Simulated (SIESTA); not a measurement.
# CuAu3: 7 runs along one coordinate

System: CuAu3 (4 atoms in the cell).
Method: Kohn-Sham DFT of a periodic cell, LDA, PseudoDojo 0.4 standard, converted to PSML, no spin polarisation (SIESTA 5.4.2).

The 7 runs differ only in the geometry, by an even scaling of the cell at fixed fractional positions. The structure derives from an entry of the Crystallography Open Database.

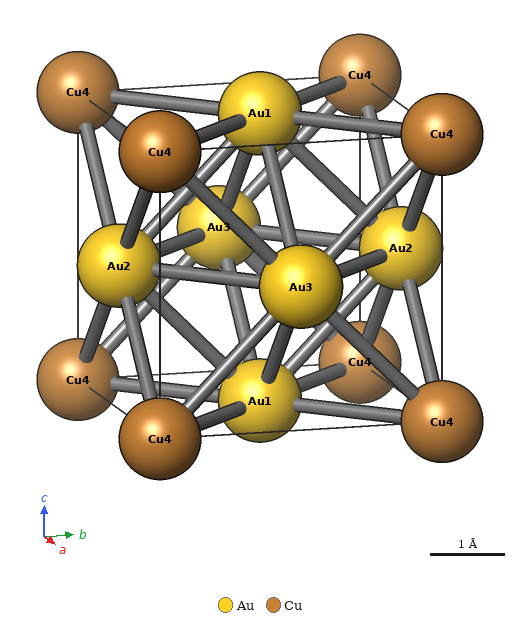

Figure 1. The structure of run 4 (ball-and-stick view of the cell of the calculation, seen slightly off an axis; atoms are numbered from 1 in the order of the input). An atom can appear more than once, as a periodic image.

### Input of run 4
```
SystemName                      CuAu3
SystemLabel                     CuAu3
NumberOfSpecies                 2
NumberOfAtoms                   4
%block ChemicalSpeciesLabel
  1  79 Au
  2  29 Cu
%endblock ChemicalSpeciesLabel

LatticeConstant                 1.0 Ang
%block LatticeVectors
     3.9800000000     0.0000000000     0.0000000000
     0.0000000000     3.9800000000     0.0000000000
     0.0000000000     0.0000000000     3.9800000000
%endblock LatticeVectors
AtomicCoordinatesFormat         Fractional
%block AtomicCoordinatesAndAtomicSpecies
     0.5000000000     0.5000000000     0.0000000000  1  Au
     0.5000000000     0.0000000000     0.5000000000  1  Au
     0.0000000000     0.5000000000     0.5000000000  1  Au
     0.0000000000     0.0000000000     0.0000000000  2  Cu
%endblock AtomicCoordinatesAndAtomicSpecies

%block kgrid.MonkhorstPack
    7   0   0  0.0
    0   7   0  0.0
    0   0   7  0.0
%endblock kgrid.MonkhorstPack
XC.Functional                   LDA
XC.Authors                      PW92
PAO.BasisSize                   DZP
PAO.EnergyShift                 0.003 Ry
Mesh.Cutoff                     800 Ry
OccupationFunction              FD
ElectronicTemperature           0.05 eV
MaxSCFIterations                120
SCF.MustConverge                false
SCF.Mixer.Method                Pulay
SCF.Mixer.Weight                0.25
SCF.Mixer.History               8
SCF.DM.Tolerance                5.0e-05
SCF.H.Tolerance                 1.0e-03 eV
WriteForces                     true
Charge.Mulliken                 end
%block PAO.Basis
  Au 5
  n=5 0 2
    2.662 0.000
  n=6 0 2
    6.913 0.000
  n=5 1 2
    3.170 0.000
  n=6 1 1
    6.913
  n=5 2 2
    5.447 0.000
  Cu 5
  n=3 0 2
    2.379 0.000
  n=4 0 2
    7.181 0.000
  n=3 1 2
    2.662 0.000
  n=4 1 1
    7.181
  n=3 2 2
    4.908 0.000
%endblock PAO.Basis
```

Command:
```bash
siesta < CuAu3.fdf > CuAu3.out 2>&1
```

Run 2 differs from it as follows:
```diff
-     3.9800000000     0.0000000000     0.0000000000
-     0.0000000000     3.9800000000     0.0000000000
-     0.0000000000     0.0000000000     3.9800000000
+     3.9262096223     0.0000000000     0.0000000000
+     0.0000000000     3.9262096223     0.0000000000
+     0.0000000000     0.0000000000     3.9262096223
```

### Results, with one run withheld

```tsv
run	volume per atom (Å³)	free energy per atom, from the lowest run given (meV)	pressure (GPa)
1	14.816	10.21	7.00
2	15.131	?	?
3	15.446	0.00	−1.37
4	15.761	6.24	−4.96
5	16.076	19.15	−8.00
6	16.392	37.41	−10.50
7	16.707	60.40	−12.83
```

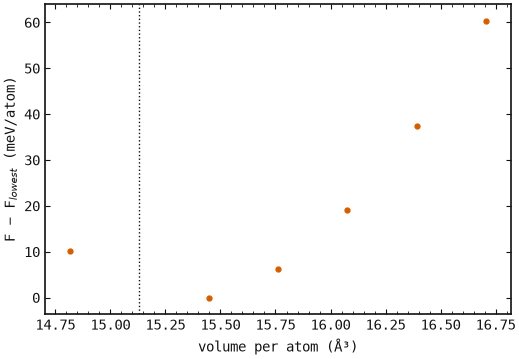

Figure 2. Free energy per atom of the runs given; the dotted line marks run 2.

Estimate the energy of run 2 from the others.

A cubic polynomial in V^(−2/3) (the Birch–Murnaghan form), fitted to the 6 runs given, misses them by at most 0.10 meV per atom. With x = V^(−2/3) − 0.15851 Å⁻², it reads F = 9.1907 − 5427.5 x + 7.3365e+05 x² + 4.5578e+06 x³ (meV per atom). At run 2 it gives 0.86 meV per atom, and the run itself gives 0.95. The slope of the fit gives a pressure −dF/dV of 2.51 GPa there, and the run prints 2.48 GPa. The fit has its minimum at 15.324 Å³ per atom, where V d²F/dV² gives 191 GPa: the bulk modulus at this level, since symmetry fixes the shape and the positions.

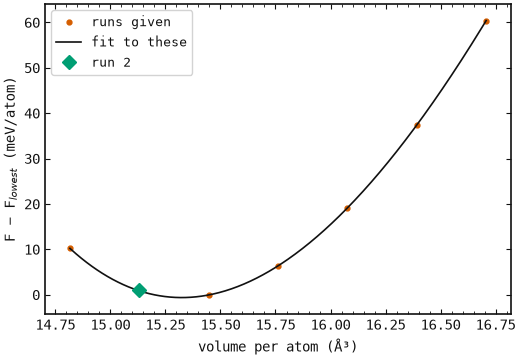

Figure 3. The fit and the withheld run.

### Some lines of the output (run 2)
```
[...]
outcell: Cell volume (Ang**3)        :     60.5230
stepf: Fermi-Dirac step function
siesta: Etot    =    -17179.454856
siesta: FreeEng =    -17179.467458
        iscf     Eharris(eV)        E_KS(eV)     FreeEng(eV)     dDmax    Ef(eV) dHmax(eV)
siesta: E_KS(eV) =           -17199.1793
siesta: E_KS - E_eggbox =    -17199.1793
siesta: Etot    =    -17199.179254
siesta: FreeEng =    -17199.190822
siesta:         Fermi =      -2.479901
siesta: Cell volume =         60.523000 Ang**3
    Orbital volume contribution        =           3.176315 eV
```

Notes: Points of doubt noted for this run: mulliken charges mean little with such far-reaching orbitals. Spin–orbit coupling is left out, which matters for Au. With a small basis of atomic orbitals these values can differ much from converged plane-wave results.

Cost: 7 timed runs behind this (LDA single point; inputs of 4 atoms) took 57 to 64 s of wall time each (median 60 s), on one thread of Intel Xeon 6975P-C (Granite Rapids). The hosts were shared with other jobs.
